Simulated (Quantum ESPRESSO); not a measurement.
# NbP: single-point calculation

System: NbP (4 atoms in the cell).
Method: Kohn-Sham DFT of a periodic cell, LDA, JTH 2.0 LDA, no spin polarisation (Quantum ESPRESSO 7.5).

The structure derives from a Materials Project entry.

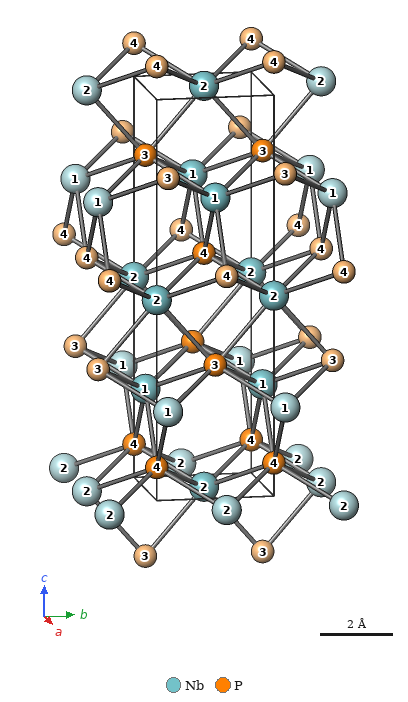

Figure 1. The structure as given in the input (ball-and-stick view of the cell 2 times as large as that of the calculation, set on its symmetry axes, seen slightly off an axis; neighbours outside the cell are drawn fainter; atoms are numbered from 1 in the order of the input). Near neighbours in the crystal (not all of them lie inside the picture): Nb has 6 P at 2.55 Å; P has 6 Nb at 2.55 Å.

### Summary

```json
{"quantity": "outcome", "value": "converged"}
{"quantity": "space group (tolerance 0.01 Å)", "value": "I4₁md (109)"}
{"quantity": "electrons treated", "value": "36"}
{"quantity": "free energy", "value": "−10327.2394 eV"}
{"quantity": "Fermi energy", "value": "14.423 eV"}
{"quantity": "gap on the k-point mesh", "value": "none (metallic)"}
{"quantity": "pressure", "value": "−9.54 GPa"}
{"quantity": "largest force (length of the vector)", "value": "0.010 eV/Å"}
{"quantity": "hardware", "value": "1 thread of Arm Neoverse V1, 24 GiB of memory available, shared host"}
{"quantity": "wall time", "value": "3.2 min"}
{"quantity": "peak memory", "value": "0.2 GiB"}
```

### Notes

Notes on the run: negative rho. The cell is under a tension of 9.5 GPa at this level, so it is not at its volume of zero pressure.

### The input
```
&CONTROL
  calculation = 'scf'
  prefix = 'pwscf'
  outdir = './tmp'
  pseudo_dir = './pseudo'
  tprnfor = .true.
  tstress = .true.
  disk_io = 'nowf'
/
&SYSTEM
  ibrav = 0
  nat = 4
  ntyp = 2
  ecutwfc = 36
  ecutrho = 216
  nbnd = 26
  occupations = 'smearing'
  smearing = 'fd'
  degauss = 0.00734986
/
&ELECTRONS
  conv_thr = 1d-07
  electron_maxstep = 120
  mixing_beta = 0.5
/
ATOMIC_SPECIES
Nb    92.9064 Nb.LDA_PW-JTH.UPF
P     30.9738 P.LDA_PW-JTH.UPF
CELL_PARAMETERS angstrom
  -1.6749232544    1.6749232544    5.7401081759
   1.6749232544   -1.6749232544    5.7401081759
   1.6749232544    1.6749232544   -5.7401081759
ATOMIC_POSITIONS crystal
Nb     0.2498808000    0.7498808000    0.5000000000
Nb     0.4998808000    0.4998808000    0.0000000000
P      0.8327477700    0.3327477700    0.5000000000
P      0.0827477700    0.0827477700    0.0000000000
K_POINTS automatic
11 11 11 0 0 0
```

Command:
```bash
OMP_NUM_THREADS=1 pw.x -in pw.in > pw.out
```

### Output
```
This program is part of the open-source Quantum ESPRESSO suite
     for quantum simulation of materials; please cite
         "P. Giannozzi et al., J. Phys.:Condens. Matter 21 395502 (2009);
         "P. Giannozzi et al., J. Phys.:Condens. Matter 29 465901 (2017);
         "P. Giannozzi et al., J. Chem. Phys. 152 154105 (2020);
          URL
     in publications or presentations arising from this work. More details at

     file Nb.LDA_PW-JTH.UPF: wavefunction(s)  5S 5P 4D 0D renormalized
     file P.LDA_PW-JTH.UPF: wavefunction(s)  0S 0P renormalized
     Message from routine setup:
     using ibrav=0 with symmetry is DISCOURAGED, use correct ibrav instead

     G-vector sticks info
     --------------------
     sticks:   dense  smooth     PW     G-vecs:    dense   smooth      PW
     Sum        1667    1113    369                23351    12617    2461

     Using Slab Decomposition

     bravais-lattice index     =            0
     lattice parameter (alat)  =      11.7345  a.u.
     unit-cell volume          =     434.6768 (a.u.)^3
     number of atoms/cell      =            4
     number of atomic types    =            2
     number of electrons       =        36.00
     number of Kohn-Sham states=           26
     kinetic-energy cutoff     =      36.0000  Ry
     charge density cutoff     =     216.0000  Ry
     scf convergence threshold =      1.0E-07
     mixing beta               =       0.5000
     number of iterations used =            8  plain     mixing
     Exchange-correlation= SLA PW NOGX NOGC
                           (   1   4   0   0   0   0   0)

     celldm(1)=  11.734511  celldm(2)=   0.000000  celldm(3)=   0.000000
     celldm(4)=   0.000000  celldm(5)=   0.000000  celldm(6)=   0.000000

     crystal axes: (cart. coord. in units of alat)
               a(1) = (  -0.269730   0.269730   0.924387 )
               a(2) = (   0.269730  -0.269730   0.924387 )
               a(3) = (   0.269730   0.269730  -0.924387 )

     reciprocal axes: (cart. coord. in units 2 pi/alat)
               b(1) = (  0.000000  1.853708  0.540899 )
               b(2) = (  1.853708  0.000000  0.540899 )
               b(3) = (  1.853708  1.853708  0.000000 )

     PseudoPot. # 1 for Nb read from file:
     Nb.LDA_PW-JTH.UPF
     Pseudo is Projector augmented-wave + core cor, Zval = 13.0
     Generated using ATOMPAW code
     Shape of augmentation charge: BESSEL
     Using radial grid of 1074 points,  6 beta functions with:
                l(1) =   0
                l(2) =   0
                l(3) =   1
                l(4) =   1
                l(5) =   2
                l(6) =   2
     Q(r) pseudized with 0 coefficients

     PseudoPot. # 2 for P  read from file:
     P.LDA_PW-JTH.UPF
     Pseudo is Projector augmented-wave + core cor, Zval =  5.0
     Generated using ATOMPAW code
     Shape of augmentation charge: SINC**2
     Using radial grid of  994 points,  4 beta functions with:
                l(1) =   0
                l(2) =   0
                l(3) =   1
                l(4) =   1
     Q(r) pseudized with 0 coefficients

     atomic species   valence    mass     pseudopotential
     Nb               13.00    92.90640     Nb( 1.00)
     P                 5.00    30.97380     P ( 1.00)

      8 Sym. Ops. (no inversion) found ( 4 have fractional translation)

   Cartesian axes

     site n.     atom                  positions (alat units)
         1        Nb     tau(   1) = (   0.2697297   0.0000000   0.4619732  )
         2        Nb     tau(   2) = (  -0.0000000  -0.0000000   0.9241669  )
         3        P      tau(   3) = (   0.0000000   0.2697297   0.6151756  )
         4        P      tau(   4) = (   0.0000000   0.0000000   0.1529820  )

     number of k points=   126  Fermi-Dirac smearing, width (Ry)=  0.0073

     Number of k-points >= 100: set verbosity='high' to print them.

     Dense  grid:    23351 G-vectors     FFT dimensions: (  60,  60,  60)

     Smooth grid:    12617 G-vectors     FFT dimensions: (  48,  48,  48)

     Check: negative core charge=   -0.000009

     Initial potential from superposition of free atoms

     starting charge      35.9964, renormalised to      36.0000

     negative rho (up, down):  2.257E-04 0.000E+00
     Starting wfcs are   52 randomized atomic wfcs

     Self-consistent Calculation

     iteration #  1     ecut=    36.00 Ry     beta= 0.50
     Davidson diagonalization with overlap
     ethr =  1.00E-02,  avg # of iterations =  2.8

     negative rho (up, down):  9.011E-04 0.000E+00

     total energy              =    -758.84882689 Ry
     estimated scf accuracy    <       0.57734192 Ry

     iteration #  2     ecut=    36.00 Ry     beta= 0.50
     Davidson diagonalization with overlap
     ethr =  1.60E-03,  avg # of iterations =  2.0

     negative rho (up, down):  9.996E-04 0.000E+00

     total energy              =    -759.00294884 Ry
     estimated scf accuracy    <       0.18631680 Ry

     iteration #  3     ecut=    36.00 Ry     beta= 0.50
     Davidson diagonalization with overlap
     ethr =  5.18E-04,  avg # of iterations =  1.5

     negative rho (up, down):  1.374E-03 0.000E+00

     total energy              =    -759.03666481 Ry
     estimated scf accuracy    <       0.00495513 Ry

     iteration #  4     ecut=    36.00 Ry     beta= 0.50
     Davidson diagonalization with overlap
     ethr =  1.38E-05,  avg # of iterations =  6.1

     negative rho (up, down):  1.411E-03 0.000E+00

     total energy              =    -759.03804220 Ry
     estimated scf accuracy    <       0.00021355 Ry

     iteration #  5     ecut=    36.00 Ry     beta= 0.50
     Davidson diagonalization with overlap
     ethr =  5.93E-07,  avg # of iterations =  3.8

     negative rho (up, down):  1.438E-03 0.000E+00

     total energy              =    -759.03809623 Ry
     estimated scf accuracy    <       0.00001751 Ry

     iteration #  6     ecut=    36.00 Ry     beta= 0.50
     Davidson diagonalization with overlap
     ethr =  4.86E-08,  avg # of iterations =  2.2

     negative rho (up, down):  1.440E-03 0.000E+00

     total energy              =    -759.03809743 Ry
     estimated scf accuracy    <       0.00000098 Ry

     iteration #  7     ecut=    36.00 Ry     beta= 0.50
     Davidson diagonalization with overlap
     ethr =  2.72E-09,  avg # of iterations =  3.4

     negative rho (up, down):  1.441E-03 0.000E+00

     total energy              =    -759.03809763 Ry
     estimated scf accuracy    <       0.00000044 Ry

     iteration #  8     ecut=    36.00 Ry     beta= 0.50
     Davidson diagonalization with overlap
     ethr =  1.22E-09,  avg # of iterations =  2.0

     negative rho (up, down):  1.441E-03 0.000E+00

     End of self-consistent calculation

     Number of k-points >= 100: set verbosity='high' to print the bands.

     the Fermi energy is    14.4226 ev

!    total energy              =    -759.03809774 Ry
     total all-electron energy =      -759.038098 Ry
     estimated scf accuracy    <       0.00000001 Ry
     smearing contrib. (-TS)   =      -0.00222299 Ry
     internal energy E=F+TS    =    -759.03587475 Ry

     The total energy is F=E-TS. E is the sum of the following terms:
     one-electron contribution =     -35.62993303 Ry
     hartree contribution      =      44.57558403 Ry
     xc contribution           =     -39.82525688 Ry
     ewald contribution        =    -215.34026749 Ry
     one-center paw contrib.   =    -512.81600139 Ry

     convergence has been achieved in   8 iterations

     negative rho (up, down):  1.441E-03 0.000E+00

     Forces acting on atoms (cartesian axes, Ry/au):

     atom    1 type  1   force =     0.00000000   -0.00000000    0.00037566
     atom    2 type  1   force =     0.00000000   -0.00000000    0.00037566
     atom    3 type  2   force =    -0.00000000   -0.00000000   -0.00037566
     atom    4 type  2   force =    -0.00000000   -0.00000000   -0.00037566

     Total force =     0.000751     Total SCF correction =     0.000004

     Computing stress (Cartesian axis) and pressure

     negative rho (up, down):  1.441E-03 0.000E+00
          total   stress  (Ry/bohr**3)                   (kbar)     P=      -95.43
  -0.00065548  -0.00000000  -0.00000000          -96.42       -0.00       -0.00
   0.00000000  -0.00065548   0.00000000            0.00      -96.42        0.00
  -0.00000000  -0.00000000  -0.00063511           -0.00       -0.00      -93.43

=------------------------------------------------------------------------------=
   JOB DONE.
=------------------------------------------------------------------------------=
```

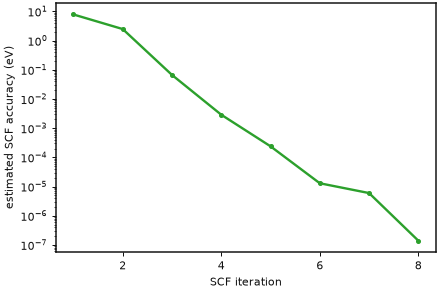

Figure 2. Convergence of the self-consistent field: estimated SCF accuracy against the iteration. The field takes 8 iterations in all.
